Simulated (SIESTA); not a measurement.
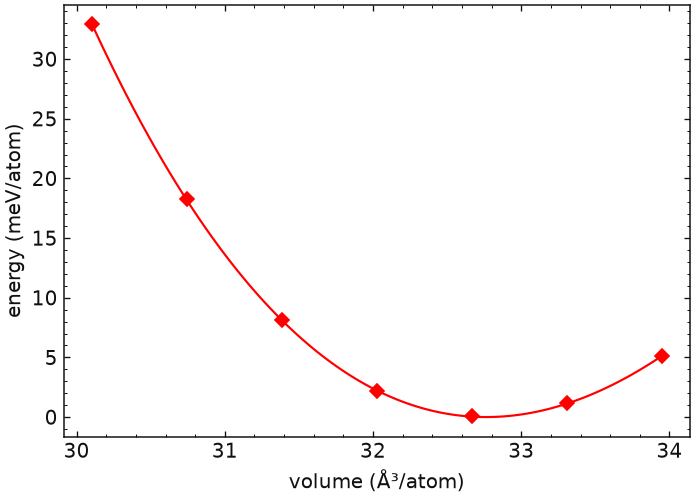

Plotted: energy against volume for Cd₂TeSe, space group P-4m2 (No. 115).

Starting cell:
```
CELL_PARAMETERS angstrom
4.49985 0.00000 0.00000
0.00000 4.49985 0.00000
0.00000 0.00000 6.32643
ATOMIC_POSITIONS crystal
Te 0.00000 0.00000 0.50000
Cd 0.00000 0.50000 0.23232
Cd 0.50000 0.00000 0.76768
Se 0.50000 0.50000 0.00000
```

How it was computed, with SIESTA 5.4.2: DFT in numerical atomic orbitals with pseudopotentials, no spin polarisation; energies at scaled volumes of the given cell, shape and fractions fixed, counted from the fit's minimum, third-order Birch-Murnaghan fit. Level: PBE.

```csv
setting,value
k mesh,6×6×4
occupations,Fermi–Dirac
smearing width,0.05 eV
potentials,"PseudoDojo 0.4 standard, converted to PSML, two zetas on semicore shells"
program settings,"basis DZP, mesh cutoff 800 Ry"
```

This calculation gives: equilibrium volume 32.76 Å³/atom and bulk modulus 41.1 GPa.

Now the level changes from PBE to PBEsol. How do these quantities change?

The equilibrium volume falls from 32.76 to 31.04 Å³/atom (−5.3 %) and the bulk modulus rises from 41.1 to 48.7 GPa (+18 %).

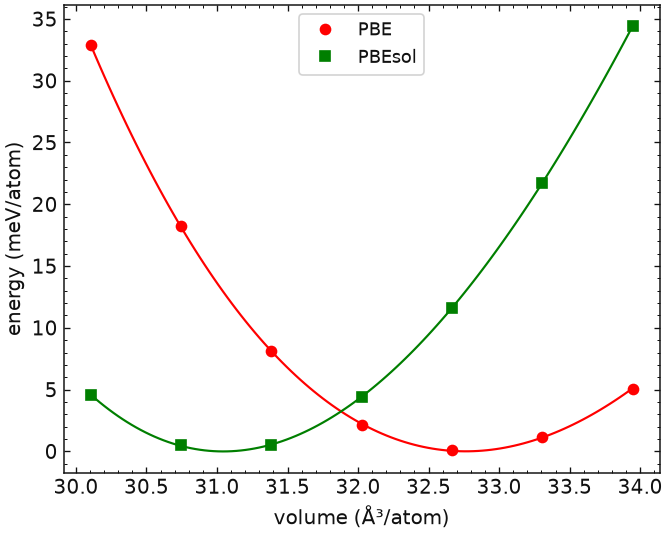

The two results together.

For both, limits of the calculation: mulliken charges of long orbitals; the atomic fractions, and in a volume scan the shape, are frozen while scaling, which makes layered, chain and framework solids too stiff.

V0 and the bulk modulus come from third-order Birch–Murnaghan fits.

Wall-clock times with 4 atoms in the input: PBE single point (7 runs), 60 to 66 s each; PBEsol single point (7 runs), 69 to 75 s each; PBE equation of state, 7.3 min; PBEsol equation of state, 8.4 min. They ran on one thread of Arm Neoverse V1 or Intel Xeon 6975P-C (Granite Rapids). The times give a sense of scale, and aren't a controlled comparison. The hosts were shared, so the times are rough.
